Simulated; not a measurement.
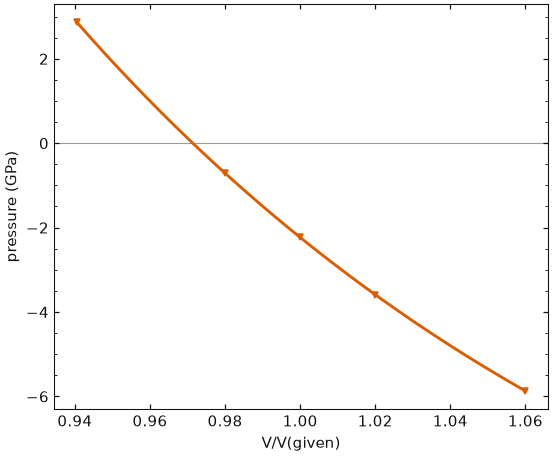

The plot gives the computed pressure against V/V(given).

Computed with an electronic-structure code: periodic Kohn-Sham DFT of a crystal at fixed atoms, scaled to the stated factor times the given cell; pressure positive in compression, energy less spherical unpolarised free atoms. Level: r2SCAN.

> For which of these solids was it computed?
A. TaC, Fm-3m (No. 225), 11.1 Å³/atom
B. CdS, Fm-3m (No. 225), 20.9 Å³/atom
C. KF, Fm-3m (No. 225), 18.7 Å³/atom

B, CdS: pressure from −5.871 GPa to 2.867 GPa. The others give: TaC, pressure from −16.0 GPa to 17.7 GPa; KF, pressure from −1.113 GPa to 1.807 GPa.

For TaC, limits of the calculation: PAW files made with PBE; no spin-orbit coupling on heavy atoms.

Run times: 15 timed runs behind this (inputs of 2 atoms) took 6 to 23 s of wall time each (median 9.3 s), on one thread (processor not recorded). The program was a development build.
